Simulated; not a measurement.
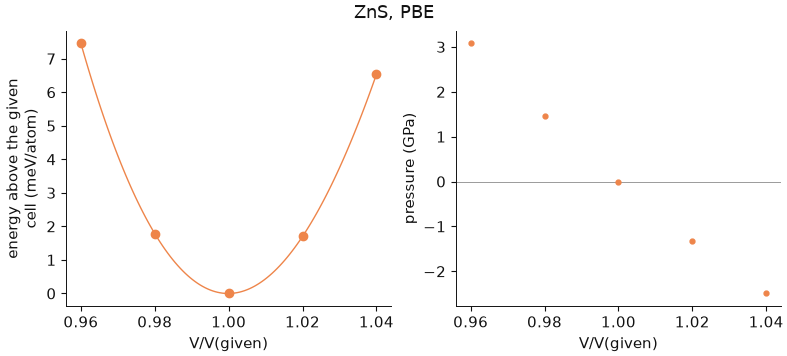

The picture above shows the energy above the given cell and pressure against V/V(given) for ZnS, space group P6_3mc (No. 186).

Cell as given: a = 3.846 Å, b = 3.846 Å, c = 6.304 Å, α = 90.00°, β = 90.00°, γ = 120.00°; 4 atoms.

Calculation: plane-wave density functional theory, PAW datasets, Gaussian smearing 0.05 eV: equation of state, the given cell scaled in volume with shape and atoms relaxed at each volume (as far as symmetry leaves them free); third-order Birch-Murnaghan fit. Level: PBE, no spin polarisation.

- PAW set: soft_2
- wave cutoff: 420 eV
- k mesh: 10×10×6

V(given) is 20.19 Å³/atom.

The numbers behind the figure:

```
V/V(given)  energy above the given cell (meV/atom)  pressure (GPa)
      0.96                                    7.46           3.081
      0.98                                    1.78           1.452
      1.00                                    0.00          -0.009
      1.02                                    1.70          -1.320
      1.04                                    6.53          -2.495
```

Wall-clock times with 4 atoms in the input, where recorded: PBE fixed-volume relaxation (4 runs), 4.3 to 5.1 s each; PBE single point, 20 s. They ran on 4 threads of Arm Neoverse V2. The times give a sense of scale, and aren't a controlled comparison. The hosts were shared, so the times are rough. The program was a development build.
